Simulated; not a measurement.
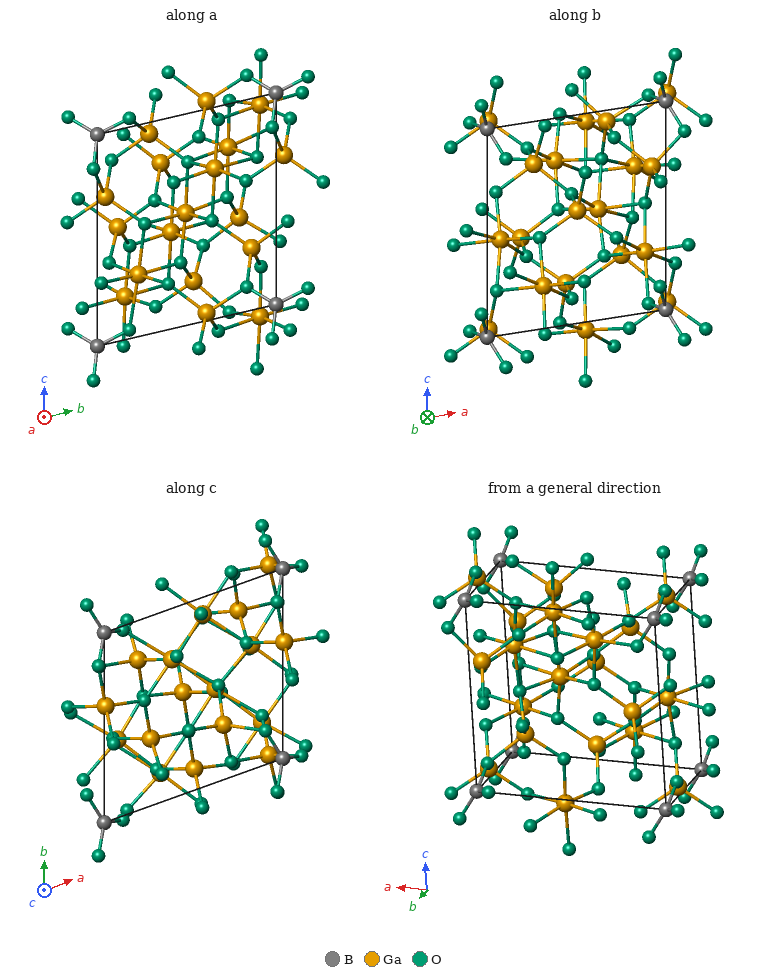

Ball-and-stick representation of a periodic structure, projected along the a axis, along the b axis, along the c axis and from a general direction. The simulation cell is drawn as a box. A few atoms beyond the faces are included.

The cell is given by a = 7.639 Å, b = 7.757 Å, c = 8.519 Å, α = 72.52°, β = 75.43°, γ = 67.19°.

The bonds drawn are B–O up to 1.74 Å, Ga–O up to 2.34 Å (cut-off distances).

The composition is Ga15BO24.

What does the coordination shell of B look like?

Three O in a trigonal planar arrangement at about 1.4 Å.

What kind of network do the bonds form?

The bonds build a three-dimensional framework.

Its origin is a structure listed in the Materials Project, repeated into a supercell with a point defect put in. The atoms were relaxed in a fixed cell with DFT PBE, scalar-relativistic, plane waves, PAW.

Timing: the PBE relaxation behind this (40 atoms in its input) took 2.7 min on 8 threads of Arm Neoverse V1, with a peak memory of 2 GiB. The host was shared, and the program was a development build.
